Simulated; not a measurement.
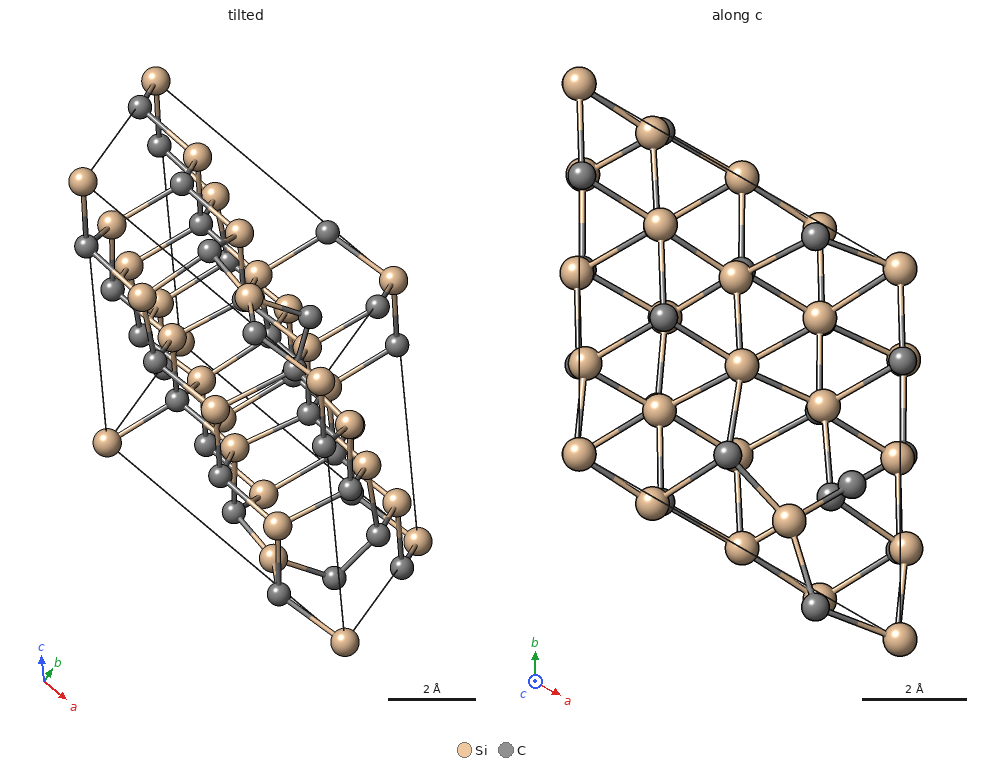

View slightly off an axis and along the c axis, drawn as a ball-and-stick model. The parallelepiped is the simulation cell. Cell: a = 7.586 Å, b = 7.586 Å, c = 7.586 Å, α = 109.47°, β = 109.47°, γ = 109.47°.

The formula is Si16C17. With Z = 1, the cell contains 16 Si, 17 C. The bonds build a three-dimensional framework.

Starting structure: a structure listed in the Materials Project, repeated into a supercell with a point defect put in. The atoms were relaxed in a fixed cell with the program, DFT PBE, scalar-relativistic, plane waves, PAW.

The PBE relaxation behind this (33 atoms in its input) took 7.2 s (wall time) on 4 threads of AMD EPYC 9R45 (Zen 5), with a peak memory of 0.97 GiB. The host was shared with other jobs. The program was a development build.
